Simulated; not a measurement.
**Run report: Zr16PO31, single-point calculation (part 3 of 3)**

Zr16PO31 (defect cell, 48 atoms in the cell); DFT PBE, scalar-relativistic, plane waves, PAW, spin-polarised; cutoff 420 eV, 2×2×1 k-mesh, Gaussian smearing of 0.05 eV, collinear spins. The structure derives from a Materials Project entry.

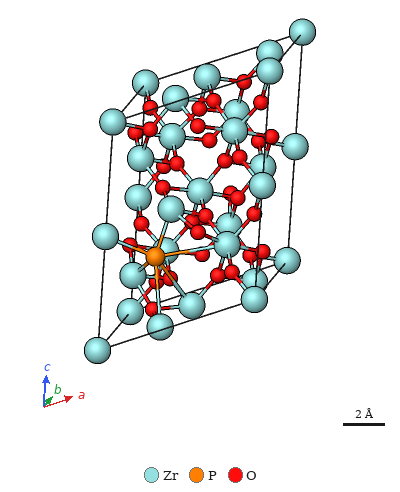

**Figure 1.** The input geometry (ball-and-stick view of the cell of the calculation, seen slightly off an axis). An atom can appear more than once, as a periodic image.

Input file:
```yaml
crystal:
  lattice:
    - [6.022807, -2.007602, -5.345887]
    - [-2.007602, 6.022807, -5.345887]
    - [8.030411, 8.030411, -2.0e-06]
  atoms:
    - { symbol: Zr, position: [-0.0027125921, 0.0006771327, 0.0010024704] }
    - { symbol: Zr, position: [0.4943528999, 0.4979913407, 0.0025422739] }
    - { symbol: Zr, position: [0.7467218233, 0.2495634098, 0.2546928709] }
    - { symbol: Zr, position: [0.2495711079, 0.7560806005, 0.2519286342] }
    - { symbol: Zr, position: [0.4963690169, 0.500989483, 0.5013908292] }
    - { symbol: Zr, position: [-0.0005709569, -0.0010573206, 0.4995899736], spin: 0.2 }
    - { symbol: Zr, position: [0.2437838587, 0.7453807989, 0.7557114318] }
    - { symbol: Zr, position: [0.7456742833, 0.2471835862, 0.7531905811] }
    - { symbol: Zr, position: [0.6279142243, 0.8777369341, 0.2558762077] }
    - { symbol: Zr, position: [0.1179580664, 0.3970038483, 0.2348020876], spin: 0.2 }
    - { symbol: Zr, position: [0.392520192, 0.1147162716, 0.5120666249], spin: 0.2 }
    - { symbol: Zr, position: [0.8716617759, 0.6207468761, 0.5025361646] }
    - { symbol: Zr, position: [0.1210975866, 0.3735120313, 0.7499515041] }
    - { symbol: Zr, position: [0.6272585411, 0.8722527583, 0.7532018506] }
    - { symbol: Zr, position: [0.8668424437, 0.6275336558, 0.00094276] }
    - { symbol: Zr, position: [0.3696830223, 0.13268359, -0.0015820758] }
    - { symbol: P, position: [0.3014490462, 0.1638365332, 0.3156823265], spin: 0.37 }
    - { symbol: O, position: [0.7098141509, 0.6855946227, 0.3927702778] }
    - { symbol: O, position: [0.9493719362, 0.4458077332, 0.6485654868] }
    - { symbol: O, position: [0.4503854247, 0.9398211196, 0.6596880154] }
    - { symbol: O, position: [0.6971461093, 0.7002764826, 0.9012499109] }
    - { symbol: O, position: [0.2054469282, 0.1931735361, 0.8896084523] }
    - { symbol: O, position: [0.4470039552, 0.9678895619, 0.1570058617], spin: 0.08 }
    - { symbol: O, position: [0.9422533628, 0.4528945034, 0.1455304248] }
    - { symbol: O, position: [0.7937695029, 0.8009045643, 0.1036100273] }
    - { symbol: O, position: [0.2735832104, 0.3361679246, 0.0620622525] }
    - { symbol: O, position: [0.5973814824, 0.0170991479, 0.381627522] }
    - { symbol: O, position: [0.0557247622, 0.5433374708, 0.3563943585] }
    - { symbol: O, position: [0.2928371991, 0.2994095168, 0.5969793276] }
    - { symbol: O, position: [0.8003729853, 0.7949427702, 0.6033874168] }
    - { symbol: O, position: [0.0407611646, 0.5468371186, 0.8518992183] }
    - { symbol: O, position: [0.5438580099, 0.0472695698, 0.8535437498] }
    - { symbol: O, position: [0.4210605413, 0.6813423815, 0.3534502624] }
    - { symbol: O, position: [0.9217225651, 0.1935126418, 0.3596864383] }
    - { symbol: O, position: [0.1652938843, 0.9366941682, 0.6107952094] }
    - { symbol: O, position: [0.6608343024, 0.4263627237, 0.6107549141] }
    - { symbol: O, position: [0.9209199558, 0.1708018393, 0.8516741873] }
    - { symbol: O, position: [0.4240887596, 0.669180095, 0.8496453246] }
    - { symbol: O, position: [0.6646581733, 0.42815059, 0.1077900868] }
    - { symbol: O, position: [0.1686545234, 0.9317008696, 0.1057768032] }
    - { symbol: O, position: [0.8220625322, 0.0857460357, 0.1447792507] }
    - { symbol: O, position: [0.3223983259, 0.5925568506, 0.1428663468] }
    - { symbol: O, position: [0.5783910039, 0.3260808214, 0.40497808] }
    - { symbol: O, position: [0.0662270908, 0.8251930792, 0.3997064458] }
    - { symbol: O, position: [0.3187092467, 0.5785031992, 0.6487965169] }
    - { symbol: O, position: [0.8237799124, 0.076626286, 0.6496845957] }
    - { symbol: O, position: [0.0745680854, 0.8211971917, 0.906211066] }
    - { symbol: O, position: [0.5829440404, 0.3183294831, 0.908901935] }
magnetization:
  spin_polarized: true
basis:
  ecutwfc: 420
  fft_grid_basis: typed
kpoints:
  mp_grid: { grid: [2, 2, 1] }
hamiltonian:
  xc: pbe
  pseudopotentials: { kind: paw }
scf:
  occupations: { method: gaussian, width: 0.05 }
output:
  forces: true
  stress: false
  eigenvalues: true
  bader: true
  write_density: true
  volumetric_format: npy
  populations: true
```

Run as:
```bash
dft run input.yaml --threads 4 --pin off --max-ram 10240MiB --backend cpu --events-out ev --progress --plain --runs-dir out
```

Results in brief:

- outcome: converged
- electrons treated: 383
- free energy: −85367.1182 eV
- Fermi energy: 9.096 eV
- gap on the k-point mesh: 0.56 eV
- net moment of the cell: 1.00 μB
- integrated absolute moment: 1.11 μB
- largest force (length of the vector): 0.024 eV/Å
- hardware: 4 threads of Arm Neoverse V2, 128 GiB of memory available, shared host
- wall time: 2.8 min (CPU time 11 min)
- peak memory: 3.5 GiB
